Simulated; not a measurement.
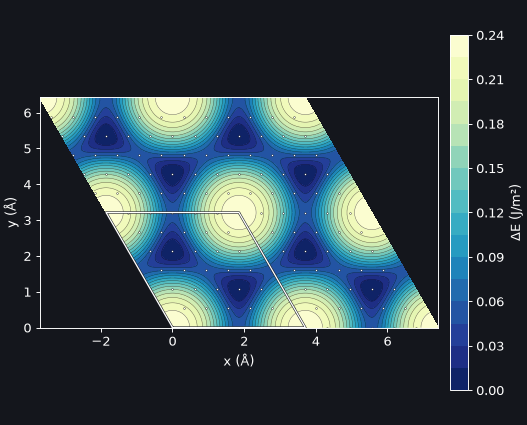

A bilayer of two PtSe₂ sheets (1T type), the upper one turned by 180 degrees about the normal (6 atoms in the cell). The upper layer of a bilayer is slid over the lower one; relaxed at each slide: the heights of all atoms; the origin of the map has Se4 above Se3. Places are given modulo a cell vector. The map is drawn in real space over the plane of the slide. The scan uses a 6 × 6 grid; 7 points were computed and 29 follow by symmetry. Energies: J/m², counted from the lowest grid point. These are results of DFT PBE+D3(BJ), scalar-relativistic, plane waves, PAW, not measurements. Settings: cutoff 420 eV, k-mesh 9×9×1, gaussian smearing 0.05 eV, no spin polarisation.

The picture shows filled contours, dots at the grid points, the outline of one cell of the 2 × 2 shown. Between grid points the surface is interpolated.

The lowest grid point is at (2/6, 4/6) of the cell vectors; the map holds 2 wells of about this depth. The highest grid point, (0/6, 0/6) of the cell vectors, lies 0.238 J/m² above the lowest. On the interpolated surface the easiest way out of the lowest well to a well of about the same depth near (4/6, 2/6) of the cell vectors passes a barrier of about 0.051 J/m². Facing atoms of the upper layer at the lowest point: Se above Se of a deeper plane, the Pt behind them above Se; at the highest: Se above Se, the Pt behind them above Pt. The relaxed distance between the facing planes is 2.67 Å at the lowest and 3.59 Å at the highest point.

The upper layer is now not turned; all else is set up alike.

Question: What will the new map look like?

Answer: The lowest place stays at (2/6, 4/6) of the cell vectors. The span from the lowest to the highest grid point grows from 0.238 to 0.272 J/m². The easiest pass out of the lowest well goes from about 0.051 to about 0.13 J/m² on the interpolated surfaces. Higher wells of the new map: (4/6, 2/6) of the cell vectors, 0.120 J/m² up (that grid point lay 0.000 J/m² up before). In the new map: facing atoms of the upper layer at the lowest point: Se above Se of a deeper plane, the Pt behind them above Pt; at the highest: Se above Se, the Pt behind them above Se. The relaxed distance between the facing planes is 2.41 Å at the lowest and 3.53 Å at the highest point.

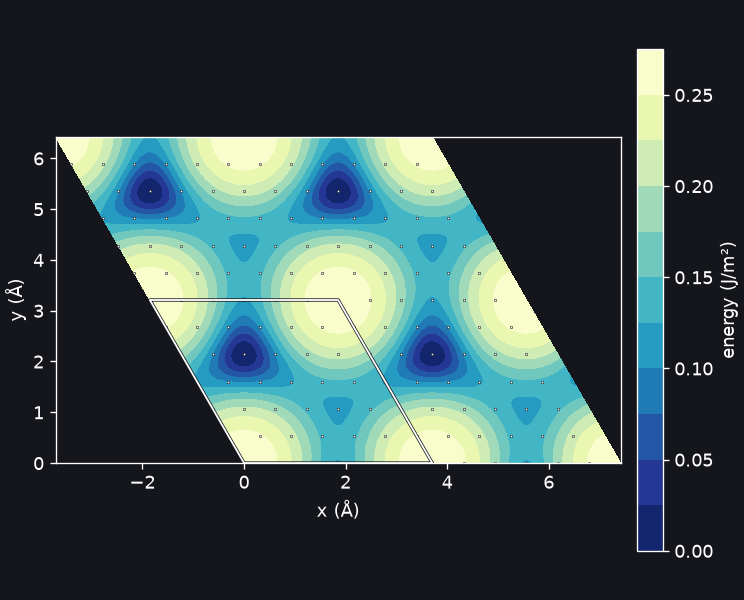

The map after the change, on a colour scale of its own. In the figure: filled contours, dots at the grid points, the outline of one cell of the 2 × 2 shown. Between grid points the surface is interpolated.

PAW datasets: the set soft_1.

Of two timed runs behind this (inputs of 6 atoms), the shorter took 20 min of wall time and the longer 24 min, on 1 to 2 threads of Arm Neoverse V1 or Intel Xeon 6975P-C (Granite Rapids). Launch command of the longer: `dft run input.yaml --threads 2 --pin off --max-ram 6144MiB --backend cpu --events-out ev --progress --plain --runs-dir out`. The hosts were shared with other jobs. The program was a development build.
